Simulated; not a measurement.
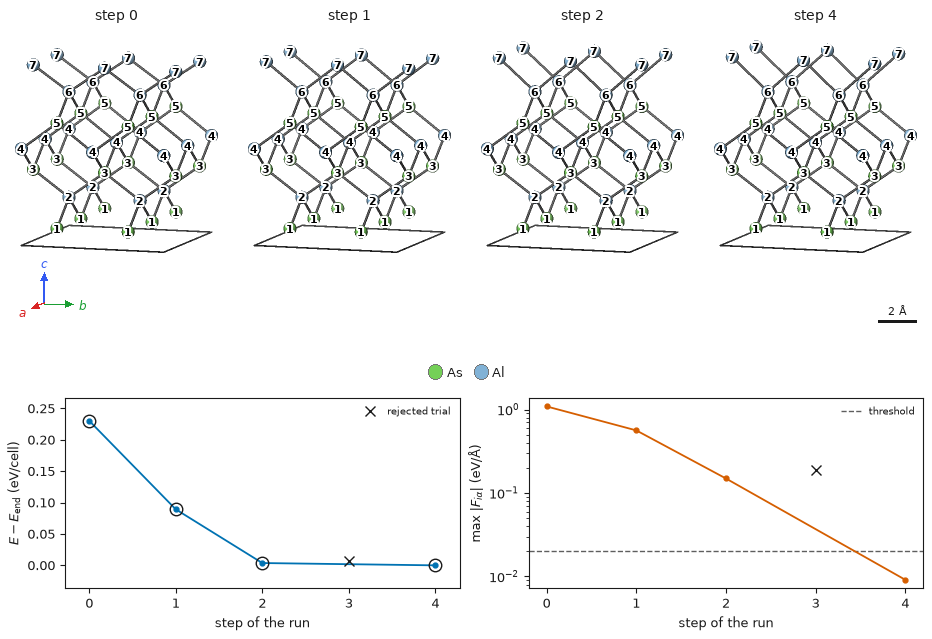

Frames of a constrained relaxation of a slab of composition Al4As3 (cut from the F-43m phase), marked on the history of the run. Style: ball-and-stick. Shown: the 2 × 2 repeat of the cell, outlined in the plane, without the vacuum, slightly off an axis.

Case: Al over the place (0/4, 2/4) of the surface cell, its height relaxed. The slab is the (1 0 0) face of AlAs with Al on it. 6 atoms are held fixed.

Level of theory: DFT PBEsol, scalar-relativistic, plane waves, PAW.

Input
```yaml
crystal:
  lattice:
    - [4.0125456562, 0.0, 0.0]
    - [0.0, 4.0125456562, 0.0]
    - [0.0, 0.0, 26.0932456083]
  atoms:
    - { symbol: As, position: [0.0, 0.5, 0.3257547999] }
    - { symbol: Al, position: [0.5, 0.5, 0.3801232422] }
    - { symbol: As, position: [0.5, 0.0, 0.4344916847] }
    - { symbol: Al, position: [0.0, 0.0, 0.4871067024] }
    - { symbol: As, position: [0.0, 0.5, 0.5437549896] }
    - { symbol: Al, position: [0.5, 0.5, 0.5983507225] }
    - { symbol: Al, position: [0.5, 1.0, 0.6504714905], spin: 1.0 }
basis:
  ecutwfc: 420
kpoints:
  mp_grid: { grid: [7, 7, 1] }
hamiltonian:
  xc: pbesol
scf:
  occupations: { method: gaussian, width: 0.05 }
output:
  forces: true
  eigenvalues: true
  populations: true
magnetization:
  spin_polarized: true
relax:
  adjacent_minimum: "off"
  f_tol: 0.02
  max_steps: 25
  constraints: [{ sites: [0, 1, 2, 3, 4, 5] }, { site: 6, fix: xy }]
efield:
  axis: 3
  dipole_correction: true
  ramp_width: 0.04
```

Launched with:
```bash
dft run input.yaml --threads 2 --pin off --max-ram 5120MiB --backend cpu --events-out ev --progress --plain --runs-dir out
```

**What happens along the run?**

Over 3 accepted moves (4 points after the start) the energy falls by 0.230 eV per cell of the calculation. The largest force component left free by the constraints goes from 1.1 to 0.0091 eV/Å. The line search rejected the trial step at point 3 of the run, counted from 0. The atom that moves furthest is Al7 (0.42 Å along the normal (+c)). As stays in place. The lattice vectors keep their values. Some distances before and after: Al6–Al7 2.424 → 2.685 Å. Among the angles between lasting bonds that change: Al7–Al6–Al7 111.7° → 96.7°, As5–Al6–Al7 109.0° → 112.6°. Cost: 3.1 min on 2 threads of Arm Neoverse V2, on a shared host, peak memory 0.8 GiB. From step 0 to 1: Al7 moves most (0.17 Å), energy −0.141 eV per cell of the calculation. From step 1 to 2: Al7 moves most (0.20 Å), energy −85.6 meV per cell of the calculation. From step 2 to 4: Al7 moves most (0.05 Å), energy −3.7 meV per cell of the calculation.

| step | E − E(0), meV/atom | largest force component, eV/Å | note |
| --- | --- | --- | --- |
| 0 | 0.00 | 1.0896 |  |
| 1 | -20.14 | 0.5625 |  |
| 2 | -32.36 | 0.1492 |  |
| 3 | -31.98 | 0.1863 | rejected |
| 4 | -32.89 | 0.0091 |  |

Limits of the set-up: the periodic images lie only 4.0 Å apart, so the values are limited by the cell's size.
